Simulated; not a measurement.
ScCd: several calculations on one system

## 1. Relaxation

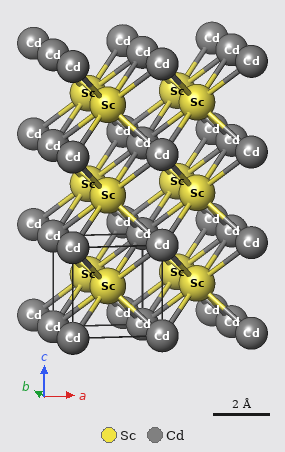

Starting structure of crystalline ScCd (set up in Pm-3m). The picture is a ball-and-stick view of the cell of the calculation, repeated 2 × 2 × 3 with one cell outlined, seen slightly off an axis.

Case: relaxed at 25 GPa.

Level of theory: DFT PBE, scalar-relativistic, plane waves, PAW.

The input:
```yaml
crystal:
  lattice:
    - [3.2999782136, 0.0, 0.0]
    - [0.0, 3.2999782136, 0.0]
    - [0.0, 0.0, 3.2999782136]
  atoms:
    - { symbol: Sc, position: [0.5, 0.5, 0.5] }
    - { symbol: Cd, position: [0.0, 0.0, 0.0] }
basis:
  ecutwfc: 420
kpoints:
  mp_grid: { grid: [12, 12, 12] }
hamiltonian:
  xc: pbe
scf:
  occupations: { method: gaussian, width: 0.1 }
output:
  forces: true
  stress: true
  eigenvalues: true
relax:
  adjacent_minimum: "off"
  f_tol: 0.008
  max_steps: 50
  cell: { stress_tol: 0.08, p_target: 25.0 }
```

Launched with:
```bash
dft run input.yaml --threads 1 --pin off --max-ram 1331MiB --backend cpu --events-out ev --progress --plain --runs-dir out
```

Q: Where does the relaxation end?

A: After 2 accepted moves (4 points after the start) the energy has risen by 34.3 meV per atom. With the target pressure of 25 GPa, the enthalpy E + pV changes by −1.5 meV per atom. All forces vanish by symmetry, so only the cell relaxes. Pressure: 22.93 GPa at the start and 25.00 GPa at the end. The line search rejected the trial step at point 1 of the run, counted from 0. The SCF was repeated once at an unchanged geometry on a basis and grid sized afresh for the cell, which shifted the energy by 0.1 meV per atom at most. No atom moves by more than 0.005 Å relative to the cell. Cell: a = b = c 3.300 → 3.286 Å (−0.4 %). Volume −1.3 %. Among the contacts that change: Sc1–Sc1 3.300 → 3.286 Å, Sc1–Cd2 2.858 → 2.846 Å. The space group stays Pm-3m (No. 221).

## 2. Relaxation

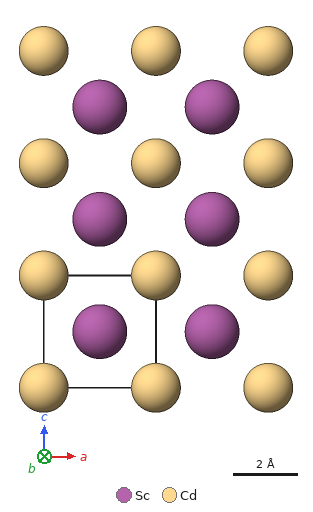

Solid ScCd (set up in Pm-3m), before the relaxation. Style: spheres-only. Shown: the cell of the calculation, repeated 2 × 1 × 3 with one cell outlined, along the b axis.

Method: DFT PBE, scalar-relativistic, plane waves, PAW.

Input
```yaml
crystal:
  lattice:
    - [3.52625559, 0.0, 0.0]
    - [0.0, 3.52625559, 0.0]
    - [0.0, 0.0, 3.52625559]
  atoms:
    - { symbol: Sc, position: [0.5, 0.5, 0.5] }
    - { symbol: Cd, position: [0.0, 0.0, 0.0] }
basis:
  ecutwfc: 420
kpoints:
  mp_grid: { grid: [12, 12, 12] }
hamiltonian:
  xc: pbe
scf:
  occupations: { method: gaussian, width: 0.1 }
output:
  forces: true
  stress: true
  eigenvalues: true
relax:
  adjacent_minimum: "off"
  f_tol: 0.005
  max_steps: 80
  cell: { stress_tol: 0.05 }
```

Launched with:
```bash
dft run input.yaml --threads 1 --pin off --max-ram 1331MiB --backend cpu --events-out ev --progress --plain --runs-dir out
```

Predict the outcome.

Answer. No atom moves by more than 0.005 Å relative to the cell. The volume changes by +1.4 %, with a = b = c 3.526 → 3.543 Å (+0.5 %). Among the contacts that change: Sc1–Cd2 3.054 → 3.068 Å. The space group stays Pm-3m (No. 221). Over 2 accepted moves (3 points after the start) the energy falls by 0.9 meV per atom. All forces vanish by symmetry, so only the cell relaxes. Pressure: 0.97 GPa at the start and −0.01 GPa at the end. At 1 point the geometry stayed and the basis and grid were re-selected for the new cell (energy shift of 0.1 meV per atom at most each time). The run took of the order of 24 core-seconds on a shared host.

## 3. Series

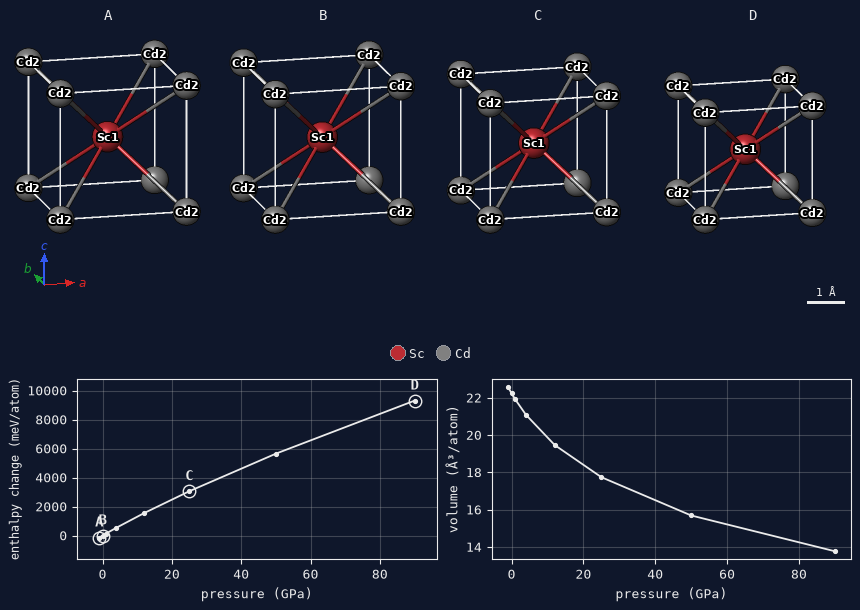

Members of a series of calculations on a crystal of ScCd (set up in Pm-3m), marked on the first curve. Style: ball-and-stick. Shown: the cell of the calculation, slightly off an axis.

Computed with an electronic-structure code, DFT PBE, scalar-relativistic, plane waves, PAW. Settings: plane-wave cutoff 420 eV; occupations gaussian; smearing width 0.1 eV; no spin polarisation. The k-mesh is chosen for each cell (12×12×12, 14×14×14).

Describe the series.

Answer. The structure is relaxed at several pressures. A (pressure −1.0 GPa): enthalpy change −140 meV/atom, volume 22.58 Å³ per atom. B (pressure 0.0 GPa): enthalpy change 0.0 meV/atom, volume 22.24 Å³ per atom. C (pressure 25.0 GPa): enthalpy change 3055 meV/atom, volume 17.74 Å³ per atom. D (pressure 90.0 GPa): enthalpy change 9305 meV/atom, volume 13.77 Å³ per atom. The rest compares A with D. Cell: a = b = c 3.561 → 3.020 Å (−15.2 %). Volume −39.0 %. Some distances before and after: Cd–Sc 3.084 → 2.615 Å.
